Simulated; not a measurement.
GaAs: geometry relaxation (part 3 of 3)

GaAs (slab, 16 atoms in the cell); DFT PBE, scalar-relativistic, plane waves, PAW, no spin polarisation; cutoff 420 eV, 2×3×1 k-mesh, Gaussian smearing of 0.05 eV. The structure derives from an entry of the Crystallography Open Database. The input holds or restrains some coordinates. It belongs to a series of runs on one base structure; here: clean slab, lower planes held.

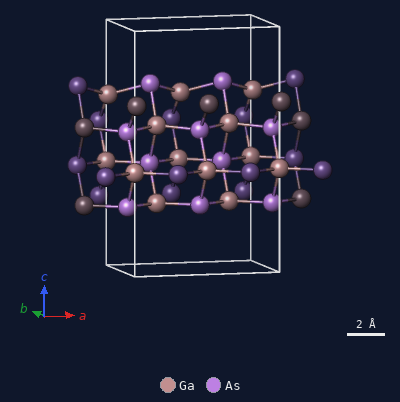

Figure 1. The geometry at step 4 of the log (ball-and-stick view of the cell of the calculation, with the vacuum cut short, seen slightly off an axis; neighbours outside the cell are drawn fainter).

Output, continued
```
  k-point 2: bands = ["-35.3731", "-35.3731", "-35.3694", "-35.3694", "-35.3632", "-35.3632", "-35.3616", "-35.3616", "-35.3531", "-35.3531", "-35.3511", "-35.3511", "-35.3510", "-35.3510", "-35.3504", "-35.3504", "-35.3324", "-35.3324", "-35.3270", "-35.3270", "-35.0865", "-35.0865", "-35.0773", "-35.0773", "-35.0549", "-35.0549", "-35.0480", "-35.0480", "-35.0392", "-35.0392", "-34.8701", "-34.8701", "-34.8665", "-34.8665", "-34.7900", "-34.7900", "-34.7627", "-34.7627", "-34.7455", "-34.7455", "-15.1739", "-15.1739", "-15.1068", "-15.1068", "-15.1063", "-15.1063", "-15.0930", "-15.0930", "-15.0709", "-15.0709", "-15.0582", "-15.0582", "-15.0532", "-15.0532", "-15.0302", "-15.0302", "-14.9996", "-14.9996", "-14.9734", "-14.9734", "-14.9642", "-14.9642", "-14.9617", "-14.9617", "-14.9457", "-14.9457", "-14.9364", "-14.9364", "-14.9325", "-14.9325", "-14.8733", "-14.8733", "-14.8619", "-14.8619", "-14.8375", "-14.8375", "-14.8043", "-14.8043", "-14.7873", "-14.7873", "-11.8128", "-11.8128", "-10.9596", "-10.9596", "-10.2639", "-10.2639", "-10.0131", "-10.0131", "-6.5309", "-6.5309", "-6.0499", "-6.0499", "-4.9620", "-4.9620", "-3.7936", "-3.7936", "-3.6127", "-3.6127", "-2.9805", "-2.9805", "-2.7853", "-2.7853", "-2.5956", "-2.5956", "-1.9076", "-1.9076", "-1.7654", "-1.7654", "-1.2181", "-1.2181", "-0.5539", "-0.5539", "0.5686", "0.5686", "1.6426", "1.6426", "2.2499", "2.2499", "2.5867", "2.5867", "2.8992", "2.8992", "3.3417", "3.3417", "3.5834", "3.5834", "4.0204", "4.0204", "4.3447", "4.3447", "4.8000", "4.8000", "4.9494", "4.9494", "5.1538"]
  k-point 3: bands = ["-35.3731", "-35.3731", "-35.3694", "-35.3694", "-35.3631", "-35.3631", "-35.3617", "-35.3617", "-35.3531", "-35.3531", "-35.3511", "-35.3511", "-35.3510", "-35.3510", "-35.3504", "-35.3504", "-35.3324", "-35.3324", "-35.3270", "-35.3270", "-35.0865", "-35.0865", "-35.0773", "-35.0773", "-35.0549", "-35.0549", "-35.0480", "-35.0480", "-35.0392", "-35.0392", "-34.8701", "-34.8701", "-34.8665", "-34.8665", "-34.7900", "-34.7900", "-34.7627", "-34.7627", "-34.7455", "-34.7455", "-15.1749", "-15.1749", "-15.1072", "-15.1072", "-15.1047", "-15.1047", "-15.0923", "-15.0923", "-15.0708", "-15.0708", "-15.0577", "-15.0577", "-15.0446", "-15.0446", "-15.0313", "-15.0313", "-14.9999", "-14.9999", "-14.9780", "-14.9780", "-14.9700", "-14.9700", "-14.9601", "-14.9601", "-14.9460", "-14.9460", "-14.9360", "-14.9360", "-14.9319", "-14.9319", "-14.8776", "-14.8776", "-14.8647", "-14.8647", "-14.8384", "-14.8384", "-14.8039", "-14.8039", "-14.7867", "-14.7867", "-11.4932", "-11.4932", "-10.8567", "-10.8567", "-10.6148", "-10.6148", "-10.2392", "-10.2392", "-6.1547", "-6.1547", "-5.9553", "-5.9553", "-5.3452", "-5.3452", "-4.7600", "-4.7600", "-3.2845", "-3.2845", "-3.1814", "-3.1814", "-2.5631", "-2.5631", "-2.1367", "-2.1367", "-1.9062", "-1.9062", "-1.5073", "-1.5073", "-1.1017", "-1.1017", "-0.4547", "-0.4547", "0.5379", "0.5379", "1.5983", "1.5983", "2.1895", "2.1895", "2.6811", "2.6811", "3.3321", "3.3321", "3.7833", "3.7833", "4.1804", "4.1804", "4.4748", "4.4748", "4.6845", "4.6845", "4.9916", "4.9916", "5.1290", "5.1290", "5.2489"]
--- Relaxed structure (6 steps of the walk, 6 accepted, 0 SCFs on fresh bases) ---
  F+E_penalty+E_count = -69114.00893709 eV   max|allowed force component| = 2.538e-2 eV/Å
  atoms:
    - { symbol: Ga, position: [0.25, 0.5, 0.3620908849999999] }
    - { symbol: Ga, position: [0.7500000000000001, 0.5, 0.3620908849999999] }
    - { symbol: As, position: [0.5, 0.25, 0.3620908849999999] }
    - { symbol: As, position: [0.0, 0.25, 0.3620908849999999] }
    - { symbol: Ga, position: [0.5, 0.0, 0.4540302949999999] }
    - { symbol: Ga, position: [0.0, 0.0, 0.4540302949999999] }
    - { symbol: As, position: [0.7500000000000001, 0.7499999999999999, 0.4540302949999999] }
    - { symbol: As, position: [0.25, 0.7499999999999999, 0.4540302949999999] }
    - { symbol: Ga, position: [0.7500000000000001, 0.5053676566393955, 0.5516131920950258] }
    - { symbol: Ga, position: [0.25, 0.5053676566393955, 0.5516131920950258] }
    - { symbol: As, position: [-4.740633517043478e-35, 0.25764145393794863, 0.5461274687581966] }
    - { symbol: As, position: [0.5, 0.25764145393794863, 0.5461274687581966] }
    - { symbol: Ga, position: [-9.481267034086956e-35, -0.05934839545710405, 0.619546305506487] }
    - { symbol: Ga, position: [0.5, -0.05934839545710405, 0.619546305506487] }
    - { symbol: As, position: [0.25, 0.7281210978746755, 0.6486389866186798] }
    - { symbol: As, position: [0.7500000000000001, 0.7281210978746755, 0.6486389866186798] }
```

Trajectory as extended XYZ (Å, eV, eV/Å), 6 frames, from step=1 to step=6
```
16
Lattice="8.1252 0.0000 0.0000 0.0000 5.7454 0.0000 0.0000 0.0000 22.0939" Properties=species:S:1:pos:R:3:forces:R:3 step=1 energy=-69112.93484
Ga    2.0313    2.8727    8.0000    0.0000  -0.8166   1.1467
Ga    6.0939    2.8727    8.0000    0.0000  -0.8166   1.1467
As    4.0626    1.4363    8.0000    0.0000   0.1802  -1.0707
As    0.0000    1.4363    8.0000    0.0000   0.1802  -1.0707
Ga    4.0626    0.0000   10.0313    0.0000   0.0514   0.0009
Ga    0.0000    0.0000   10.0313    0.0000   0.0514   0.0009
As    6.0939    4.3090   10.0313    0.0000   0.5852  -0.5617
As    2.0313    4.3090   10.0313    0.0000   0.5852  -0.5617
Ga    6.0939    2.8727   12.0626    0.0000   0.0510  -0.0005
Ga    2.0313    2.8727   12.0626    0.0000   0.0510  -0.0005
As    0.0000    1.4363   12.0626    0.0000   0.5853   0.5609
As    4.0626    1.4363   12.0626    0.0000   0.5853   0.5609
Ga    0.0000    0.0000   14.0939    0.0000  -0.8172  -1.1468
Ga    4.0626    0.0000   14.0939    0.0000  -0.8172  -1.1468
As    2.0313    4.3090   14.0939    0.0000   0.1804   1.0706
As    6.0939    4.3090   14.0939    0.0000   0.1804   1.0706
16
Lattice="8.1252 0.0000 0.0000 0.0000 5.7454 0.0000 0.0000 0.0000 22.0939" Properties=species:S:1:pos:R:3:forces:R:3 step=2 energy=-69113.66468
Ga    2.0313    2.8727    8.0000    0.0000  -0.9303   1.2177
Ga    6.0939    2.8727    8.0000    0.0000  -0.9303   1.2177
As    4.0626    1.4363    8.0000    0.0000   0.2190  -1.1966
As    0.0000    1.4363    8.0000    0.0000   0.2190  -1.1966
Ga    4.0626    0.0000   10.0313    0.0000   0.3126   0.2780
Ga    0.0000    0.0000   10.0313    0.0000   0.3126   0.2780
As    6.0939    4.3090   10.0313    0.0000   0.6376  -0.4940
As    2.0313    4.3090   10.0313    0.0000   0.6376  -0.4940
Ga    6.0939    2.9188   12.0995    0.0000   0.1123   0.2704
Ga    2.0313    2.9188   12.0995    0.0000   0.1123   0.2704
As    0.0000    1.5032   12.0828    0.0000   0.0324   0.1638
As    4.0626    1.5032   12.0828    0.0000   0.0324   0.1638
Ga    0.0000   -0.1233   13.9430    0.0000  -0.4494  -0.7133
Ga    4.0626   -0.1233   13.9430    0.0000  -0.4494  -0.7133
As    2.0313    4.2554   14.2364    0.0000   0.0662   0.4743
As    6.0939    4.2554   14.2364    0.0000   0.0662   0.4743
16
Lattice="8.1252 0.0000 0.0000 0.0000 5.7454 0.0000 0.0000 0.0000 22.0939" Properties=species:S:1:pos:R:3:forces:R:3 step=3 energy=-69113.96068
Ga    2.0313    2.8727    8.0000    0.0000  -0.9936   1.2494
Ga    6.0939    2.8727    8.0000    0.0000  -0.9936   1.2494
As    4.0626    1.4363    8.0000    0.0000   0.2454  -1.2752
As    0.0000    1.4363    8.0000    0.0000   0.2454  -1.2752
Ga    4.0626    0.0000   10.0313    0.0000   0.4188   0.3294
Ga    0.0000    0.0000   10.0313    0.0000   0.4188   0.3294
As    6.0939    4.3090   10.0313    0.0000   0.5705  -0.3347
As    2.0313    4.3090   10.0313    0.0000   0.5705  -0.3347
Ga    6.0939    2.9462   12.1580    0.0000  -0.0272   0.2459
Ga    2.0313    2.9462   12.1580    0.0000  -0.0272   0.2459
As    0.0000    1.5174   12.0815    0.0000  -0.0712  -0.0229
As    4.0626    1.5174   12.0815    0.0000  -0.0712  -0.0229
Ga    0.0000   -0.2394   13.7865    0.0000  -0.1693  -0.2083
Ga    4.0626   -0.2394   13.7865    0.0000  -0.1693  -0.2083
As    2.0313    4.2266   14.3319    0.0000   0.0267   0.0166
As    6.0939    4.2266   14.3319    0.0000   0.0267   0.0166
16
Lattice="8.1252 0.0000 0.0000 0.0000 5.7454 0.0000 0.0000 0.0000 22.0939" Properties=species:S:1:pos:R:3:forces:R:3 step=4 energy=-69113.99680
Ga    2.0313    2.8727    8.0000    0.0000  -0.9673   1.2820
Ga    6.0939    2.8727    8.0000    0.0000  -0.9673   1.2820
As    4.0626    1.4363    8.0000    0.0000   0.2412  -1.2742
As    0.0000    1.4363    8.0000    0.0000   0.2412  -1.2742
Ga    4.0626    0.0000   10.0313    0.0000   0.2875   0.1625
Ga    0.0000    0.0000   10.0313    0.0000   0.2875   0.1625
As    6.0939    4.3090   10.0313    0.0000   0.3077  -0.0461
As    2.0313    4.3090   10.0313    0.0000   0.3077  -0.0461
Ga    6.0939    2.8643   12.2388    0.0000   0.0869  -0.1869
Ga    2.0313    2.8643   12.2388    0.0000   0.0869  -0.1869
As    0.0000    1.4487   12.0832    0.0000   0.0116   0.0425
As    4.0626    1.4487   12.0832    0.0000   0.0116   0.0425
Ga    0.0000   -0.3778   13.7042    0.0000   0.0300  -0.0037
Ga    4.0626   -0.3778   13.7042    0.0000   0.0300  -0.0037
As    2.0313    4.1569   14.3658    0.0000   0.0029   0.0240
As    6.0939    4.1569   14.3658    0.0000   0.0029   0.0240
16
Lattice="8.1252 0.0000 0.0000 0.0000 5.7454 0.0000 0.0000 0.0000 22.0939" Properties=species:S:1:pos:R:3:forces:R:3 step=5 energy=-69114.00894
Ga    2.0313    2.8727    8.0000    0.0000  -0.9900   1.2735
Ga    6.0939    2.8727    8.0000    0.0000  -0.9900   1.2735
As    4.0626    1.4363    8.0000    0.0000   0.2423  -1.2999
As    0.0000    1.4363    8.0000    0.0000   0.2423  -1.2999
Ga    4.0626    0.0000   10.0313    0.0000   0.3397   0.2060
Ga    0.0000    0.0000   10.0313    0.0000   0.3397   0.2060
As    6.0939    4.3090   10.0313    0.0000   0.4314  -0.2122
As    2.0313    4.3090   10.0313    0.0000   0.4314  -0.2122
Ga    6.0939    2.9035   12.1873    0.0000  -0.0196   0.0031
Ga    2.0313    2.9035   12.1873    0.0000  -0.0196   0.0031
As    0.0000    1.4802   12.0661    0.0000  -0.0043   0.0255
As    4.0626    1.4802   12.0661    0.0000  -0.0043   0.0255
Ga    0.0000   -0.3410   13.6882    0.0000   0.0058  -0.0032
Ga    4.0626   -0.3410   13.6882    0.0000   0.0058  -0.0032
As    2.0313    4.1833   14.3310    0.0000  -0.0056   0.0076
As    6.0939    4.1833   14.3310    0.0000  -0.0056   0.0076
16
Lattice="8.1252 0.0000 0.0000 0.0000 5.7454 0.0000 0.0000 0.0000 22.0939" Properties=species:S:1:pos:R:3:forces:R:3 step=6 energy=-69114.00894
Ga    2.0313    2.8727    8.0000    0.0000  -0.9899   1.2735
Ga    6.0939    2.8727    8.0000    0.0000  -0.9899   1.2735
As    4.0626    1.4363    8.0000    0.0000   0.2423  -1.2999
As    0.0000    1.4363    8.0000    0.0000   0.2423  -1.2999
Ga    4.0626    0.0000   10.0313    0.0000   0.3397   0.2060
Ga    0.0000    0.0000   10.0313    0.0000   0.3397   0.2060
As    6.0939    4.3090   10.0313    0.0000   0.4314  -0.2122
As    2.0313    4.3090   10.0313    0.0000   0.4314  -0.2122
Ga    6.0939    2.9035   12.1873    0.0000  -0.0195   0.0029
Ga    2.0313    2.9035   12.1873    0.0000  -0.0195   0.0029
As    0.0000    1.4802   12.0661    0.0000  -0.0043   0.0254
As    4.0626    1.4802   12.0661    0.0000  -0.0043   0.0254
Ga    0.0000   -0.3410   13.6882    0.0000   0.0059  -0.0032
Ga    4.0626   -0.3410   13.6882    0.0000   0.0059  -0.0032
As    2.0313    4.1833   14.3310    0.0000  -0.0056   0.0076
As    6.0939    4.1833   14.3310    0.0000  -0.0056   0.0076
```

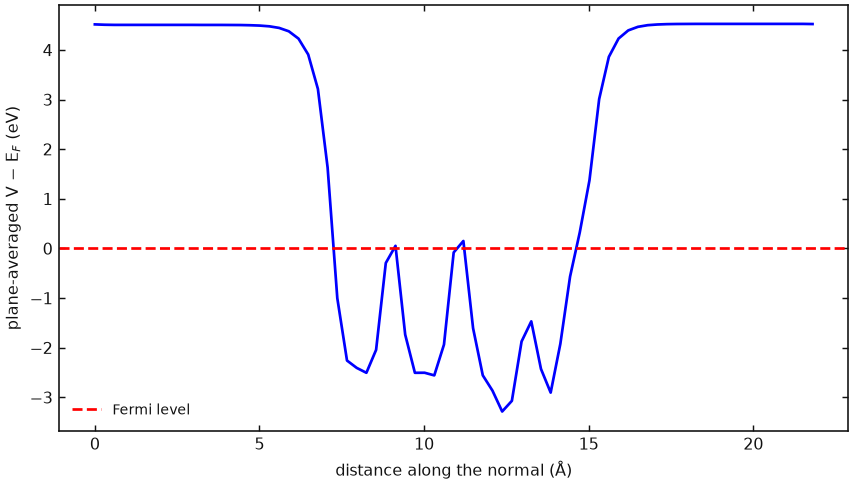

Figure 2. Plane average of the electrostatic potential energy of an electron across the cell, from the Fermi level. The vacuum level lies 4.52 eV above the Fermi level on the upper side and 4.50 eV on the lower.

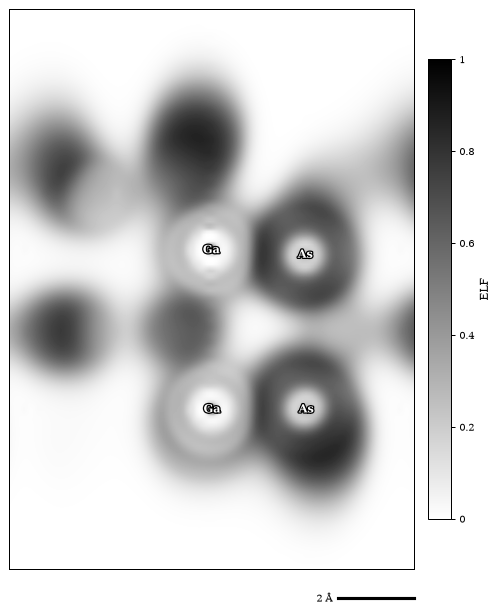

Figure 3. ELF on the (110) plane of the calculation cell, a cut from vacuum to vacuum. Ga–As (2.49 Å): the ELF is about 0.70 at the midpoint. The strong features right at Ga lie inside the PAW spheres (semicore, d or f shells) and say nothing about bonding. In a PAW calculation such maps are meaningful between the atoms, not at the nuclei.

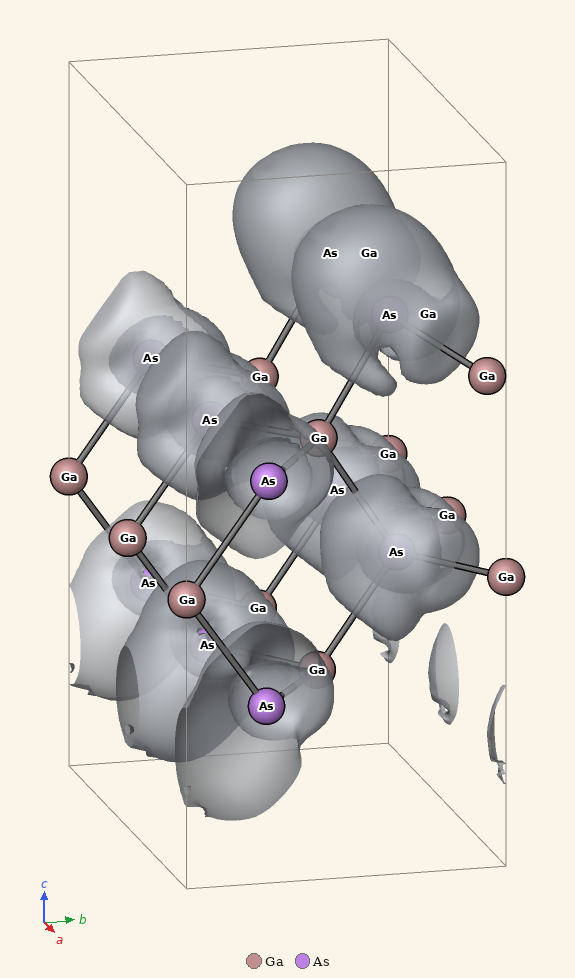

Figure 4. Isosurface of the electron localisation function at 0.6 (grey), seen slightly off an axis. Only the valence region is drawn (cores and ρ < 0.01 e/Å³ removed). Sticks mark near contacts. Along the contacts the grid gives the following. Ga–As (2.48 Å): the ELF peaks at about 0.80 between the atoms, as expected for localised, shared-pair bonding.

This output came from the following input.

The input
```yaml
crystal:
  lattice:
    - [8.1252007246, 0.0, 0.0]
    - [0.0, 5.7453845309, 0.0]
    - [0.0, 0.0, 22.0939005435]
  atoms:
    - { symbol: Ga, position: [0.25, 0.5, 0.362090885] }
    - { symbol: Ga, position: [0.75, 0.5, 0.362090885] }
    - { symbol: As, position: [0.5, 0.25, 0.362090885] }
    - { symbol: As, position: [0.0, 0.25, 0.362090885] }
    - { symbol: Ga, position: [0.5, 0.0, 0.454030295] }
    - { symbol: Ga, position: [0.0, 0.0, 0.454030295] }
    - { symbol: As, position: [0.75, 0.75, 0.454030295] }
    - { symbol: As, position: [0.25, 0.75, 0.454030295] }
    - { symbol: Ga, position: [0.75, 0.5, 0.545969705] }
    - { symbol: Ga, position: [0.25, 0.5, 0.545969705] }
    - { symbol: As, position: [0.0, 0.25, 0.545969705] }
    - { symbol: As, position: [0.5, 0.25, 0.545969705] }
    - { symbol: Ga, position: [0.0, 0.0, 0.637909115] }
    - { symbol: Ga, position: [0.5, 0.0, 0.637909115] }
    - { symbol: As, position: [0.25, 0.75, 0.637909115] }
    - { symbol: As, position: [0.75, 0.75, 0.637909115] }
basis:
  ecutwfc: 420
kpoints:
  mp_grid: { grid: [2, 3, 1] }
hamiltonian:
  xc: pbe
scf:
  occupations: { method: gaussian, width: 0.05 }
output:
  forces: true
  eigenvalues: true
  write_density: true
  write_potential: true
  elf: true
  volumetric_format: npy
relax:
  adjacent_minimum: "off"
  f_tol: 0.03
  max_steps: 70
  constraints: [{ sites: [0, 1, 2, 3, 4, 5, 6, 7] }]
efield:
  axis: 3
  dipole_correction: true
  ramp_width: 0.04
```

Run as:
```bash
dft run input.yaml --threads 4 --pin off --max-ram 10240MiB --backend cpu --events-out ev --progress --plain --runs-dir out
```

Key numbers

- outcome: converged under the restraints of the input
- electrons treated: 224
- free energy: −69114.0089 eV
- vacuum level above the Fermi level, top face: 4.52 eV
- vacuum level above the Fermi level, bottom face: 4.50 eV
- Fermi energy: 0.002 eV
- gap on the k-point mesh: 0.64 eV
- final volume: 1031.40 Å³
- vacuum level above the Fermi level (upper face): 4.52 eV
- largest force (length of the vector) at the end, held atoms and coordinates included: 1.613 eV/Å
- hardware: 4 threads of Intel Xeon (Sapphire Rapids), 32 GiB of memory available, shared host
- wall time: 93 s (CPU time 4.8 min)
- peak memory: 2.3 GiB

Remarks

The program warns: the exchange-correlation potential is rough where the density is thin.
